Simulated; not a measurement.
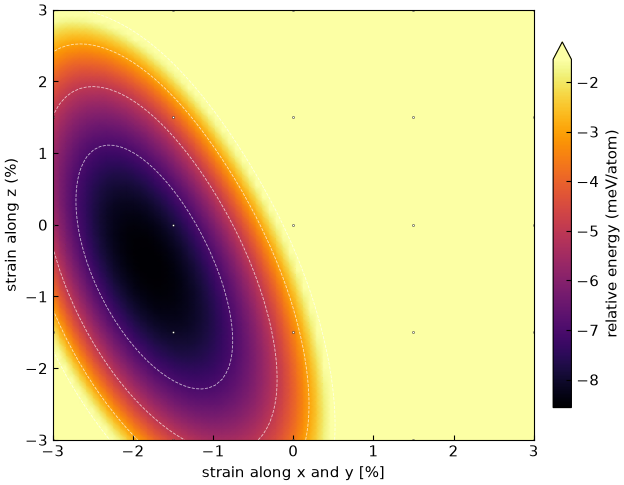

InGaAs2 (P-4m2, No. 115; 4 atoms in the cell). The cell is strained homogeneously, by one strain along x and y and another along z, with fractional coordinates fixed (x along [1 0 0], z along [0 0 1] of the conventional cell). The first coordinate is: strain along x and y; the second: strain along z. The scan uses a 5 × 5 grid. All energies are given in meV/atom relative to the unstrained cell. The reference cell is the one listed in the database, not relaxed at this level. Computed with an electronic-structure code, DFT r2SCAN, scalar-relativistic, plane waves, PAW. Settings: cutoff 500 eV, k-mesh 8×8×6 in the order of the run's cell vectors, gaussian smearing 0.03 eV, no spin polarisation.

In the figure: a smooth colour map with a few white contour lines, dots at the grid points, one colour for all values above the top of the scale. Between grid points the surface is interpolated.

Estimate the clamped-ion elastic constants that this map fixes.

With the cell volume of 106.4 Å³, the curvatures of the interpolated surface at its minimum give C₁₁ + C₂₂ + 2C₁₂ ≈ 290 GPa, C₃₃ ≈ 97.3 GPa and C₁₃ + C₂₃ ≈ 95 GPa (clamped ions, Cartesian axes of the cell). A stretch of 1 % along z with free sides (kept equal in x and y) would change the in-plane lengths by about −0.33 %.
